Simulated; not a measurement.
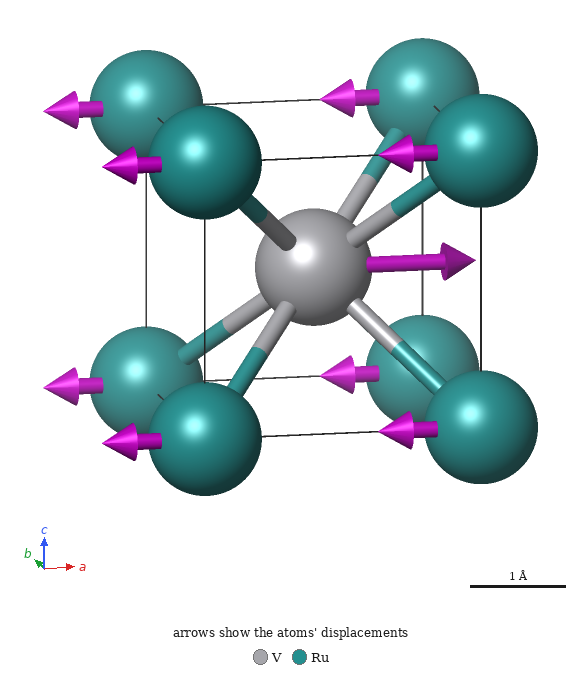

The lowest optical mode of crystalline VRu, space group Pm-3m (No. 221), at the zone centre. Displacements are drawn as purple arrows; their common scale and sign are arbitrary. The picture is a ball-and-stick view of the cell of the calculation, seen slightly off an axis.

All numbers below come from DFT PBEsol, scalar-relativistic, plane waves, PAW. Settings: plane-wave cutoff 420 eV; k-point mesh 14 × 14 × 14; occupations gaussian; smearing width 0.2 eV; no spin polarisation.

The frequencies depend somewhat on the k-mesh and the smearing.

Question: Is the structure stable against all modes at this point?

Answer: Yes: this softest mode has a real frequency, and so have all others here. That speaks for this wave vector alone: the rest of the zone isn't judged here. This is the T₁u mode (triply degenerate; one member of the set is drawn) at 96 cm⁻¹, the only optical level, infrared-active by symmetry. The V sublattice moves against the Ru sublattice, along a; the kinetic energy is shared as V 66 %, Ru 34 %. In this calculation the crystal has no gap, so free carriers would screen its infrared response.

Run time: a run of the PBEsol phonon calculation behind this took 20 s of wall time on one thread of Intel Xeon 6975P-C (Granite Rapids), with a peak memory of 0.78 GiB. Launch command: `dft run input.yaml --threads 1 --pin off --max-ram 3072MiB --backend cpu --events-out ev --progress --plain --runs-dir out`. The host was shared with other jobs. The program was a development build.
